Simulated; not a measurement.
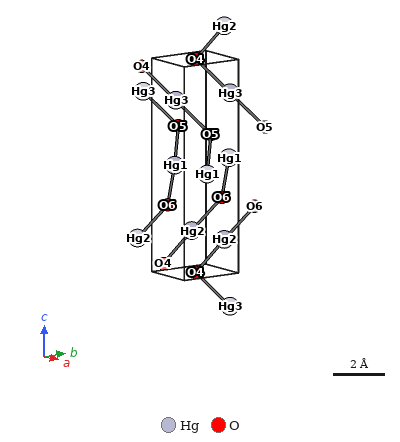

Figure 1. The structure (ball-and-stick view of the cell of the calculation, seen slightly off an axis; neighbours outside the cell are drawn fainter; atoms are numbered from 1 in the order of the input). An atom can appear more than once, as a periodic image.

# HgO: band-structure calculation

System: HgO (P3₁21, 6 atoms in the cell).
Method: DFT, r2SCAN, plane waves, PAW, no spin polarisation.

The structure derives from a Materials Project entry. The geometry comes from this level: r2scan-rvv10 (a point of a series of strains). It belongs to a series of runs on one base structure; here: hydrostatic strain -2.5%. Figures and captions count atoms from 1; the log counts them from 0 in places.

**Input file**
```yaml
crystal:
  lattice:
    - [3.4795987513, 0.0, 0.0]
    - [-1.7397993757, 3.0134209136, 0.0]
    - [0.0, 0.0, 8.5292804836]
  atoms:
    - { symbol: Hg, position: [0.2632121221, 0.2632121221, 0.5] }
    - { symbol: Hg, position: [0.0, 0.7367878779, 0.1666666667] }
    - { symbol: Hg, position: [0.7367878779, 0.0, 0.8333333333] }
    - { symbol: O, position: [0.5089846328, 0.5089846328, 0.0] }
    - { symbol: O, position: [0.0, 0.4910153672, 0.6666666667] }
    - { symbol: O, position: [0.4910153672, 0.0, 0.3333333333] }
kpoints:
  mp_grid: { grid: [12, 12, 4] }
  band_path:
    path:
      - [0.0, 0.0, 0.0]
      - [0.5, 0.0, 0.0]
      - [0.3333333333, 0.3333333333, 0.0]
      - [0.0, 0.0, 0.5]
      - [0.5, 0.0, 0.5]
      - [0.3333333333, 0.3333333333, 0.5]
      - [0.0, 0.0, 0.1]
      - [0.0, 0.21875, -0.354167]
      - [-0.088542, 0.041667, 0.0]
    npoints: 1
hamiltonian:
  xc: r2scan
scf:
  occupations: { method: fixed }
  n_extra_bands: 5
output:
  forces: true
  stress: true
  eigenvalues: true
  write_density: true
  write_potential: true
  elf: true
  volumetric_format: npy
```

Run on 4 threads of Arm Neoverse V1, 24 GiB of memory available, shared host.

Launched with:
```bash
dft run input.yaml --threads 4 --pin off --max-ram 4608MiB --backend cpu --events-out ev --progress --plain --runs-dir out
```

**Output**
```
scf.n_extra_bands = 5 over 39 filled bands (N_el = 78.0): the run solves 44 bands
Engine: dft, aarch64-unknown-linux-gnu
Pseudopotentials: kind: paw
Pseudopotential: Hg, paw, valence charge 20, recommended cutoff 500 eV (meta_gga), Hg.paw
Pseudopotential: O, paw, valence charge 6, recommended cutoff 500 eV (meta_gga), O.paw
Functional definition: r2SCAN
  parameter k0 = 0.174
  parameter k1 = 0.065
  parameter a1 = 4.9479
  exchange = r2scan_x(k0 = k0, k1 = k1, a1 = a1)
  correlation = r2scan_c
Crystal: 6 atoms, lattice volume = 89.434 Å³
Basis set: ecut = 500 eV, 2287 PW (Γ), exchange–correlation on 108×108×256 points (64 copies of the dense FFT grid, shifted against one another)
Bands: 44, of which v1, the nominal top of the filled ones, is band 39 counted from 1 (38 counted from 0)
Symmetry: 6 space group operations
Space group: P3121 (ITA 152), of the structure as read, at distance tolerance 4.5e-5 Å
k-points: 69 of 576 (time reversal used)
Non-local potential: Hg, projectors of the file, l = 0: 3, l = 1: 2, l = 2: 2, l = 3: 1
Non-local potential: O, projectors of the file, l = 0: 2, l = 1: 2, l = 2: 1
PAW form: soft (Blöchl's): semilocal exchange-correlation on the pseudo side does not see the compensation charge
PAW frozen core: Hg, regenerated for the run's functional (the file was generated under x = pbe(κ = 0.804, μ = 0.2195149727645171), c = pbe(β = 0.06672455060314922))
PAW frozen core: O, regenerated for the run's functional (the file was generated under x = pbe(κ = 0.804, μ = 0.2195149727645171), c = pbe(β = 0.06672455060314922))
PAW one-centre angular grid: Hg, 590 points (default); XC on 160 Gauss nodes
PAW one-centre angular grid: O, 302 points (default); XC on 160 Gauss nodes
Initial density: superposition of atomic densities (neutral atoms: chi_scale 0, normalization atom), corrected by the library's trained network
Initial wavefunctions: pseudopotential atomic-orbital guess
Functional: x = r2scan, c = r2scan; τ floored in thin density (d = 2e-4 eV/Å³)
SCF iter   1: F=—  HF=-43183.574237 eV  |F-HF|=—  |Δ(HF+E_count)|=         —  Δρ=1.14e-2  dr2=8.17e-2  dr2_τ=2.25e-1  ethr=1.77e-3  ⟨swp⟩=5.0  Hψ=9341  notcnv=0  defer=197
preconditioner: auto → Resta (q_TF=auto, 2.667 Å⁻¹)  ε∞=7.3  [insulator: Δε(μ)=1.335 eV  Ē_g=11.473 eV  n_scr=36 (ndim 8)  ℏωp=28.9 eV  f_vac=0.005  ε∞_Penn≈7.3]
SCF iter   2: F=—  HF=-43183.619285 eV  |F-HF|=—  |Δ(HF+E_count)|=   4.50e-2  Δρ=6.07e-3  dr2=1.86e-2  dr2_τ=3.03e-3  ethr=1.05e-4  ⟨swp⟩=2.0  Hψ=5599  notcnv=0  defer=200
SCF iter   3: F=—  HF=-43183.617933 eV  |F-HF|=—  |Δ(HF+E_count)|=   1.35e-3  Δρ=1.19e-3  dr2=9.80e-4  dr2_τ=1.03e-4  ethr=2.38e-5  ⟨swp⟩=2.5  Hψ=4515  notcnv=0  defer=205
SCF iter   4: F=—  HF=-43183.618014 eV  |F-HF|=—  |Δ(HF+E_count)|=   8.03e-5  Δρ=3.57e-4  dr2=6.45e-5  dr2_τ=1.60e-5  ethr=1.26e-6  ⟨swp⟩=2.0  Hψ=4933  notcnv=0  defer=205
SCF iter   5: F=—  HF=-43183.618067 eV  |F-HF|=—  |Δ(HF+E_count)|=   5.35e-5  Δρ=1.20e-4  dr2=1.20e-5  dr2_τ=1.66e-6  ethr=8.26e-8  ⟨swp⟩=2.0  Hψ=4814  notcnv=0  defer=77
SCF iter   6: F=—  HF=-43183.618070 eV  |F-HF|=—  |Δ(HF+E_count)|=   2.45e-6  Δρ=2.62e-5  dr2=4.52e-7  dr2_τ=6.45e-8  ethr=1.54e-8  ⟨swp⟩=2.0  Hψ=4830  notcnv=0  defer=77
SCF iter   7: F=-43183.618070 eV  HF=-43183.618070 eV  |F-HF|=1.18e-8  |Δ(HF+E_count)|=   2.08e-7  Δρ=4.96e-6  dr2=1.75e-8  dr2_τ=1.47e-9  ethr=1.28e-10  ⟨swp⟩=14.0  Hψ=20463  notcnv=0
SCF 1 converged in 7 iterations: F = -43183.618070 eV  dr2 = 1.75e-8
  greatest PAW one-centre occupation: 1.001 electrons in one spin orbital (limit 2), on the Hg atom at site 1 (counted from 0), in its partial waves of l = 1
```

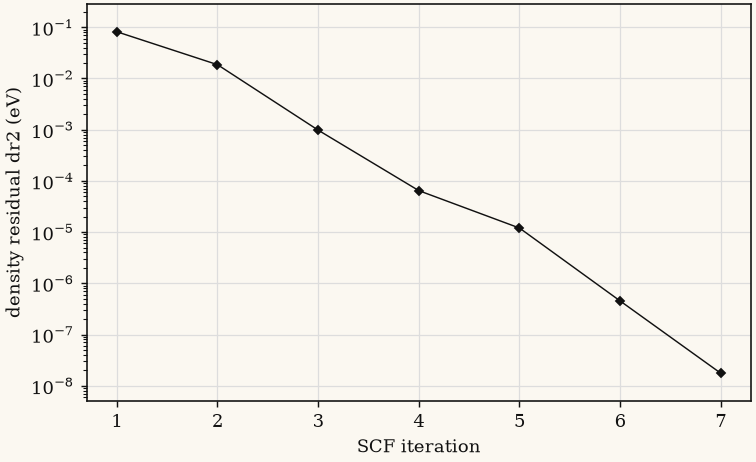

Figure 2. Convergence of the self-consistent field: density residual dr2 against the SCF iteration. The residual falls at every step.

```
NSCF: frozen V_eff on 9 k-points
SCF converged after 7 iterations
Free energy (F): -43183.618070 eV
Harris-Foulkes:  -43183.618070 eV  (|F-HF|=1.18e-8)
Internal energy: -43183.618070 eV  (E = F + TS)
E sigma→0 (E₀):  -43183.618070 eV
Fermi energy:    11.975216 eV
--- Per-component energies (eV) ---
  E_band       = -1231.586392
  E_kinetic    = 2336.329311
  E_local      = -8408.184498  (includes V_loc(G=0)·N_el)
  E_nonlocal   = 370.536535
  E_hartree    = 3530.412032
  E_xc         = -842.574976
  E_vxc        = -1181.794436  (∫ρ·V_xc dr)
  E_paw        = -30392.938986  (= ΣΔE_a)
  E_vpaw       = -1488.515514  (= ΣTr[D̂ρ^β])
  E_aug_tail   = 0.004186  (compensation charges beyond the density's cutoff)
  E_vtau       = 79.216516  (kinetic-family band-sum trace: ∫τ·v_τ [+ j·A + Jᵃ·Aᵃ] dr)
  E_ewald      = -9776.659068
  E_core_change = -0.542606  (= ΣΔE_core)
  E_smearing   = -0.000000  (= −TS)
  E_closure    = -0.000000  (closes the sum)
  Σ components = -43183.618070   (vs F -43183.618070, Δ=0.00e0)
--- Forces (eV/Å), atoms counted from 1 ---
  atom   1  Hg     0.00024979     0.00043266    -0.00000000
  atom   2  Hg     0.00024979    -0.00043266     0.00000000
  atom   3  Hg    -0.00049959    -0.00000000    -0.00000000
  atom   4  O      0.00970907     0.01681660    -0.00000000
  atom   5  O      0.00970907    -0.01681660     0.00000000
  atom   6  O     -0.01941813    -0.00000000    -0.00000000
  max |Σ_I F_I| component: 7.08e-17 eV/Å
--- Stress (GPa, compression-positive) ---
        6.326555       0.000000       0.000000
        0.000000       6.326555       0.000000
        0.000000      -0.000000       6.574316
  P = ⅓ Tr σ = 6.4091 GPa (64.091 kbar)
--- Band table (eV; the first three rows and the last of 69) ---
  k-point 0: bands = ["-103.6964", "-103.6960", "-103.6960", "-51.6920", "-51.6920", "-51.6804", "-51.5350", "-51.5329", "-51.5329", "-51.4827", "-51.4827", "-51.4784", "-7.0858", "-6.4029", "-6.4029", "4.6046", "4.6046", "5.0423", "5.1224", "5.1224", "5.6604", "6.0442", "6.1621", "6.1621", "6.4195", "6.4195", "6.5971", "6.6368", "6.6368", "6.8886", "8.2882", "8.2882", "9.5745", "9.9532", "9.9998", "9.9998", "11.2371", "11.7474", "11.7474", "13.3230", "15.6945", "15.6945", "19.9093", "19.9093"]
  k-point 1: bands = ["-103.6964", "-103.6961", "-103.6959", "-51.6949", "-51.6881", "-51.6814", "-51.5348", "-51.5336", "-51.5324", "-51.4836", "-51.4813", "-51.4788", "-7.0297", "-6.6452", "-6.2139", "4.1394", "4.9339", "4.9864", "5.2922", "5.3391", "5.7890", "6.0074", "6.0569", "6.1913", "6.3477", "6.4011", "6.5156", "6.5583", "6.7711", "6.8827", "8.0604", "8.5758", "8.8181", "10.0923", "10.1206", "10.4400", "11.3491", "11.4878", "11.8799", "13.5001", "14.8671", "16.2998", "18.7179", "21.6390"]
  k-point 2: bands = ["-103.6963", "-103.6963", "-103.6959", "-51.6960", "-51.6842", "-51.6842", "-51.5343", "-51.5343", "-51.5322", "-51.4840", "-51.4799", "-51.4799", "-6.8720", "-6.8720", "-6.1420", "3.9672", "4.9241", "4.9241", "5.5104", "5.7997", "5.7997", "5.9280", "6.0376", "6.0376", "6.2918", "6.4558", "6.4558", "6.4862", "6.8495", "6.8495", "8.1784", "8.1784", "8.7019", "10.2381", "10.3505", "10.3505", "11.3319", "11.7358", "11.7358", "14.0461", "14.0461", "16.5275", "18.2807", "23.5449"]
  k-point 68: bands = ["-103.6960", "-103.6960", "-103.6958", "-51.6982", "-51.6873", "-51.6873", "-51.5408", "-51.5408", "-51.5389", "-51.4851", "-51.4837", "-51.4837", "-6.5281", "-6.5281", "-6.1552", "4.4024", "5.0013", "5.0013", "5.5846", "5.6617", "5.6617", "5.7659", "6.0569", "6.0569", "6.6340", "6.7520", "6.8263", "6.8263", "6.9445", "6.9445", "8.7661", "8.8815", "8.8815", "9.8004", "9.8004", "9.9251", "10.3067", "10.3067", "11.9258", "17.0642", "17.0642", "17.0795", "18.5049", "18.5049"]
```

**File rho_z.tsv**
```
# z_ang	rho[e/angstrom^3]
# format = dft-planar-average/11
# lattice	3.479598751	0.000000000	0.000000000
# lattice	-1.739799376	3.013420914	0.000000000
# lattice	0.000000000	0.000000000	8.529280484
# sites	6
# site	80	0.457936286	0.793168913	4.264640242
# site	80	-1.281863090	2.220252000	1.421546747
# site	80	2.563726180	0.000000000	7.107733736
# site	8	0.885531146	1.533784937	0.000000000
# site	8	-0.854268229	1.479635976	5.686186989
# site	8	1.708536459	0.000000000	2.843093495
0.000000	7.114630e-1
0.133270	6.760571e-1
0.266540	5.858745e-1
0.399810	4.841922e-1
0.533080	4.279269e-1
0.666350	4.739514e-1
0.799620	6.416374e-1
0.932890	9.089924e-1
1.066160	1.225715e0
1.199430	1.519273e0
1.332700	1.710789e0
1.465970	1.740322e0
1.599240	1.598168e0
1.732510	1.330050e0
1.865780	1.012366e0
1.999050	7.215681e-1
2.132320	5.168071e-1
2.265590	4.298507e-1
2.398860	4.572944e-1
2.532130	5.506544e-1
2.665400	6.503682e-1
2.798670	7.074008e-1
2.931940	6.954036e-1
3.065210	6.197394e-1
3.198480	5.160624e-1
3.331750	4.377543e-1
3.465020	4.449624e-1
3.598290	5.729964e-1
3.731560	8.113081e-1
3.864830	1.118862e0
3.998100	1.428906e0
4.131370	1.662803e0
4.264640	1.750290e0
4.397910	1.662803e0
4.531180	1.428906e0
4.664450	1.118862e0
4.797720	8.113081e-1
4.930990	5.729964e-1
5.064260	4.449624e-1
5.197530	4.377543e-1
5.330800	5.160624e-1
5.464070	6.197394e-1
5.597340	6.954036e-1
5.730610	7.074008e-1
5.863880	6.503682e-1
5.997150	5.506544e-1
6.130420	4.572944e-1
6.263690	4.298507e-1
6.396960	5.168071e-1
6.530230	7.215681e-1
6.663500	1.012366e0
6.796770	1.330050e0
6.930040	1.598168e0
7.063310	1.740322e0
7.196580	1.710789e0
7.329850	1.519273e0
7.463120	1.225715e0
7.596390	9.089924e-1
7.729660	6.416374e-1
7.862930	4.739514e-1
7.996200	4.279269e-1
8.129470	4.841922e-1
8.262740	5.858745e-1
8.396010	6.760571e-1
```

**File v_z.tsv**
```
# z_ang	v_es[eV]	v_tot[eV]
# format = dft-planar-average/11
# xc	r2scan
# density_cutoff_ev	2000
# datasets	Hg=:simpson_from_first_knot:soft:shift=0	O=:simpson_from_first_knot:soft:shift=0
# lattice	3.479598751	0.000000000	0.000000000
# lattice	-1.739799376	3.013420914	0.000000000
# lattice	0.000000000	0.000000000	8.529280484
# sites	6
# site	80	0.457936286	0.793168913	4.264640242
# site	80	-1.281863090	2.220252000	1.421546747
# site	80	2.563726180	0.000000000	7.107733736
# site	8	0.885531146	1.533784937	0.000000000
# site	8	-0.854268229	1.479635976	5.686186989
# site	8	1.708536459	0.000000000	2.843093495
0.000000	1.018969e1	-1.025152e0
0.133270	1.037386e1	-8.270803e-1
0.266540	1.082691e1	-3.206615e-1
0.399810	1.122803e1	1.957457e-1
0.533080	1.114594e1	1.442956e-1
0.666350	1.022505e1	-9.402095e-1
0.799620	8.291126e0	-3.230986e0
0.932890	6.179284e0	-5.866527e0
1.066160	4.521888e0	-8.062876e0
1.199430	3.383103e0	-9.678691e0
1.332700	2.793456e0	-1.057370e1
1.465970	2.706176e0	-1.070513e1
1.599240	3.130497e0	-1.005954e1
1.732510	4.078956e0	-8.674652e0
1.865780	5.573291e0	-6.656525e0
1.999050	7.553283e0	-4.131444e0
2.132320	9.671910e0	-1.589423e0
2.265590	1.095393e1	-8.130721e-2
2.398860	1.127053e1	2.679639e-1
2.532130	1.098975e1	-1.231645e-1
2.665400	1.050527e1	-6.846147e-1
2.798670	1.021111e1	-1.002062e0
2.931940	1.027386e1	-9.345874e-1
3.065210	1.066011e1	-5.128694e-1
3.198480	1.112961e1	5.749869e-2
3.331750	1.124662e1	2.557115e-1
3.465020	1.065206e1	-4.380714e-1
3.598290	9.013626e0	-2.366474e0
3.731560	6.841430e0	-5.020440e0
3.864830	5.021244e0	-7.388684e0
3.998100	3.698402e0	-9.215800e0
4.131370	2.935140e0	-1.035791e1
4.264640	2.676506e0	-1.074939e1
4.397910	2.935140e0	-1.035791e1
4.531180	3.698402e0	-9.215800e0
4.664450	5.021244e0	-7.388684e0
4.797720	6.841430e0	-5.020440e0
4.930990	9.013626e0	-2.366474e0
5.064260	1.065206e1	-4.380714e-1
5.197530	1.124662e1	2.557115e-1
5.330800	1.112961e1	5.749869e-2
5.464070	1.066011e1	-5.128694e-1
5.597340	1.027386e1	-9.345874e-1
5.730610	1.021111e1	-1.002062e0
5.863880	1.050527e1	-6.846147e-1
5.997150	1.098975e1	-1.231645e-1
6.130420	1.127053e1	2.679639e-1
6.263690	1.095393e1	-8.130721e-2
6.396960	9.671910e0	-1.589423e0
6.530230	7.553283e0	-4.131444e0
6.663500	5.573291e0	-6.656525e0
6.796770	4.078956e0	-8.674652e0
6.930040	3.130497e0	-1.005954e1
7.063310	2.706176e0	-1.070513e1
7.196580	2.793456e0	-1.057370e1
7.329850	3.383103e0	-9.678691e0
7.463120	4.521888e0	-8.062876e0
7.596390	6.179284e0	-5.866527e0
7.729660	8.291126e0	-3.230986e0
7.862930	1.022505e1	-9.402095e-1
7.996200	1.114594e1	1.442956e-1
8.129470	1.122803e1	1.957457e-1
8.262740	1.082691e1	-3.206615e-1
8.396010	1.037386e1	-8.270803e-1
```

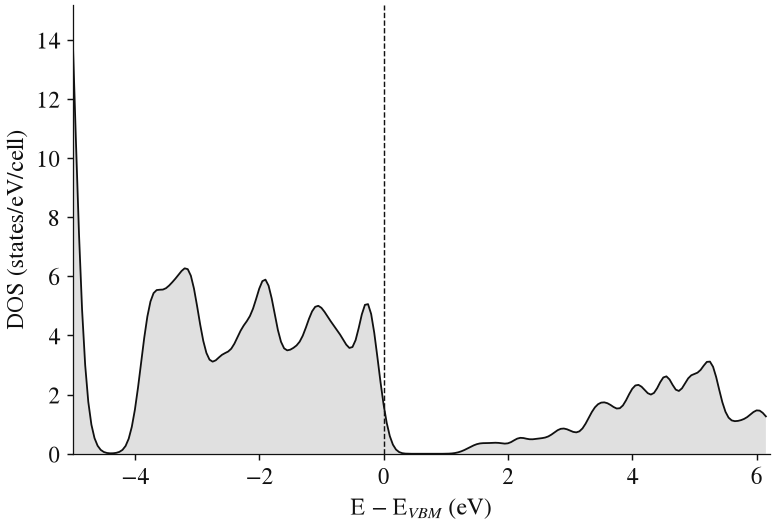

Figure 3. Density of states (the curve is built from the levels of the k mesh with Gaussians 0.3 eV wide, which also blur the band edges), with energies from the valence-band top. There is a gap of 1.35 eV on the k-point mesh. Small ripples come from the finite k-point mesh.

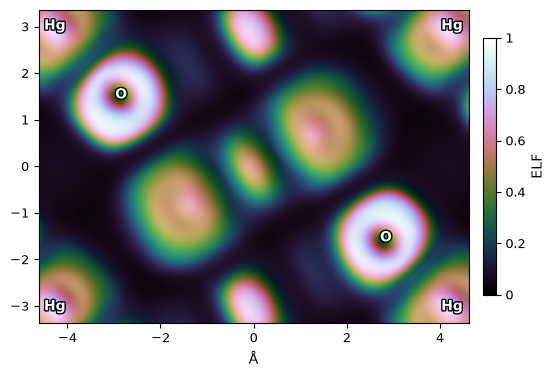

Figure 4. ELF on the (110) plane of the conventional cell. Atoms in the plane: Hg and O. Hg–O (2.05 Å): the ELF peaks at about 0.80 in the valence shell of O, 0.6 Å from its nucleus, and drops to about 0.20 between the two atoms. The strong features right at Hg lie inside the PAW spheres (semicore, d or f shells) and say nothing about bonding. In a PAW calculation such maps are meaningful between the atoms, not at the nuclei.

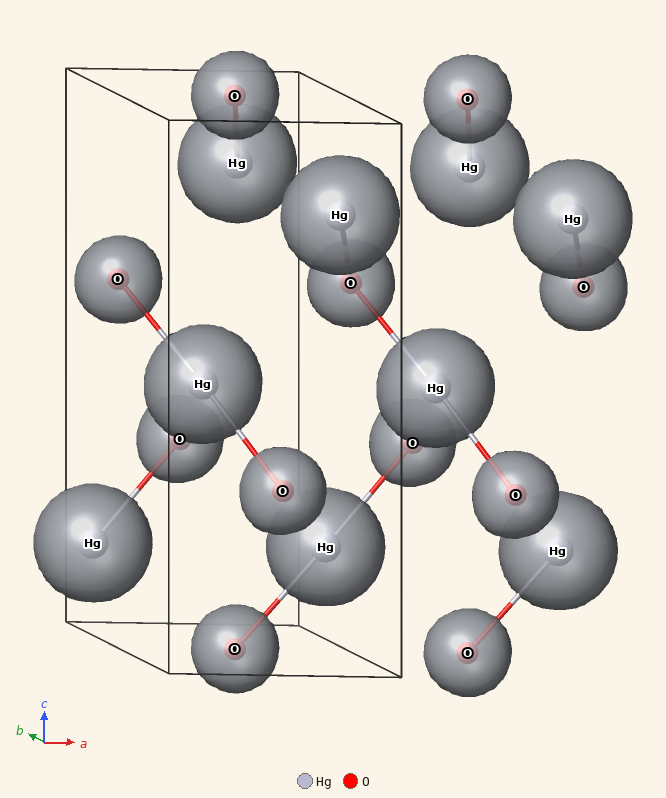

Figure 5. Isosurface of the valence pseudo-density at 1.5 e/Å³ (grey), seen slightly off an axis. Sticks mark near contacts. The outline is the cell set on symmetry axes. At this value the density breaks into separate islands; it holds about 70 % of the electrons treated as valence (semicore included). It is pinched off along the Hg–O (2.05 Å) contacts. On the grid the lowest density along these lines, outside the cores, is 0.8 e/Å³ (Hg–O, 2.05 Å).

**Key numbers**

| quantity | value |
| --- | --- |
| outcome | converged |
| space group (tolerance 0.01 Å) | P3₁21 (152) |
| electrons treated | 78 |
| free energy | −43183.6181 eV |
| Fermi energy | 11.975 eV |
| gap on the k-point mesh | 1.35 eV |
| pressure | 6.41 GPa |
| largest force (length of the vector) | 0.019 eV/Å |
| wall time | 23 s (CPU time 78 s) |
| peak memory | 0.66 GiB |

**Notes**

Spin–orbit coupling is left out, which matters for Hg. The cell is under a pressure of 6.4 GPa at this level, so it is not at its equilibrium volume.
